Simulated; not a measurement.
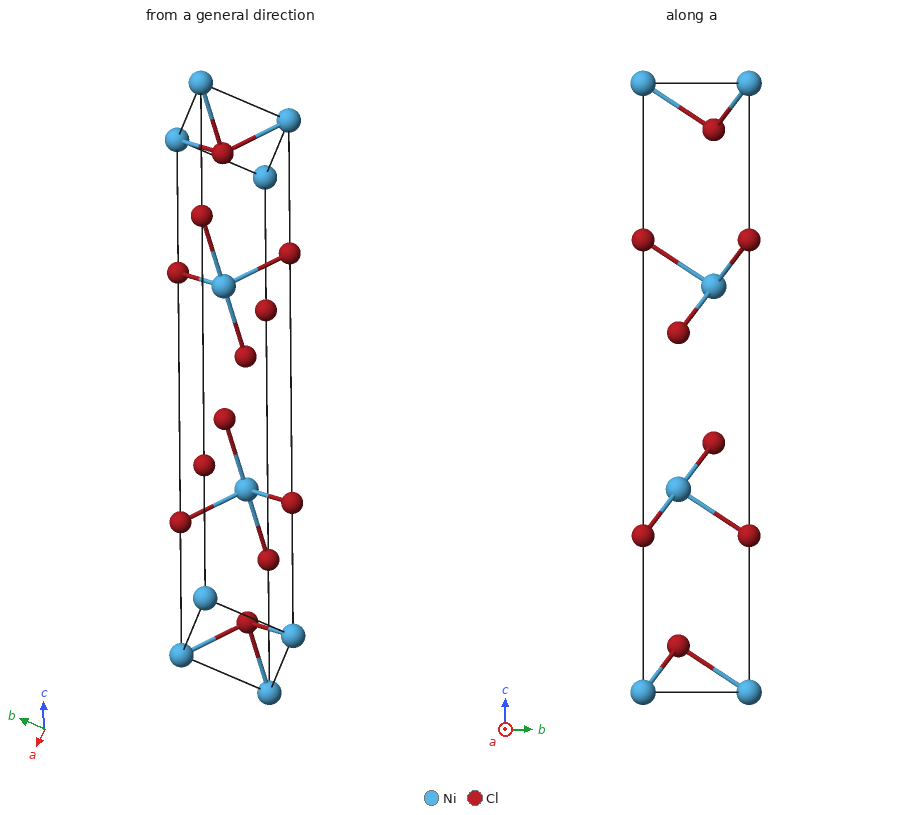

Drawn in the ball-and-stick manner and seen from a general direction and along the a axis. Thin lines show the unit cell, with boundary atoms drawn in all their periodic places.

Bonds shown: Cl–Ni up to 2.94 Å (cut-off distances).

**Find the formula by counting the atoms in the cell.**

NiCl2. The cell holds 3 Ni, 6 Cl, counting shared atoms by their share.

**Give the coordination environment of Cl.**

Three Ni in a trigonal pyramidal arrangement.

**Does the bonding give isolated units, chains, sheets or a framework?**

The contacts within bonding distance build NiCl2 layers parallel to (001).

**Which symmetric structure lies closest to this one?**

Strictly the space group is P-1 (No. 2, within 0.01 Å). It is a distorted form of a rhombohedral (trigonal R) structure, space group R-3m (No. 166) within 0.25 Å: cadmium chloride (CdCl₂) type.

Starting structure: a structure as deposited in the Crystallography Open Database. Later steps of the study changed the cell or its atoms. It was set up as input for a calculation with the program.

The run behind this (9 atoms in its input, 3 SCF iterations) was stopped at its time limit after 2.2 min of wall time on one thread (processor not recorded). The program was a development build.
